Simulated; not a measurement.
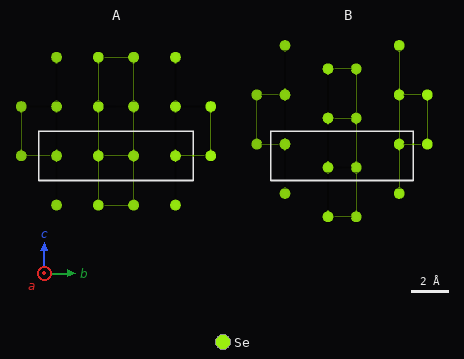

Two geometries of a crystal of Se (set up in P2_12_12), drawn at one scale. One is the start of a relaxation, the other its converged end. The picture is a ball-and-stick view of the cell of the calculation, repeated 1 × 1 × 2 with one cell outlined, seen along the a axis.

All numbers below come from DFT PBE, scalar-relativistic, plane waves, PAW. Set-up: plane-wave cutoff 420 eV; k-point mesh 10 × 6 × 16; occupations gaussian; smearing width 0.1 eV; no spin polarisation; cell and atoms relaxed; force threshold 0.005 eV/Å; at most 80 steps.

Q: Which one is relaxed?

A: Structure A is the relaxed one. The largest moves relative to the cell, 0.67 Å, are those of Se atoms. Cell: a 4.868 → 4.529 Å (−7.0 %), b 7.909 → 8.566 Å (+8.3 %), c 2.740 → 2.739 Å (−0.1 %). Volume +0.7 %. Near-neighbour distances that change, for instance: Se–Se 3.648 → 3.243 Å, Se–Se 2.307 → 2.396 Å. The space group (tolerance 0.01 Å) goes from P2_12_12 (No. 18) to Pbam (No. 55). The energy falls by 34.0 meV per atom in 11 accepted moves (13 points after the start). Largest force component: 0.47 eV/Å at the start, 0.00045 eV/Å at the end. The pressure goes from 1.65 to 0.00 GPa. The line search rejected the trial step at point 6 of the run, counted from 0. The SCF was repeated once at an unchanged geometry on a basis and grid sized afresh for the cell, which shifted the energy by less than 0.05 meV per atom at most.

Run time: a run of the PBE cell relaxation behind this (4 atoms in its input) took 14 min on 2 threads of Arm Neoverse V1. Command: `dft run input.yaml --threads 2 --pin off --max-ram 5120MiB --backend cpu --events-out ev --progress --plain --runs-dir out`. The host was shared with other jobs. The program was a development build.
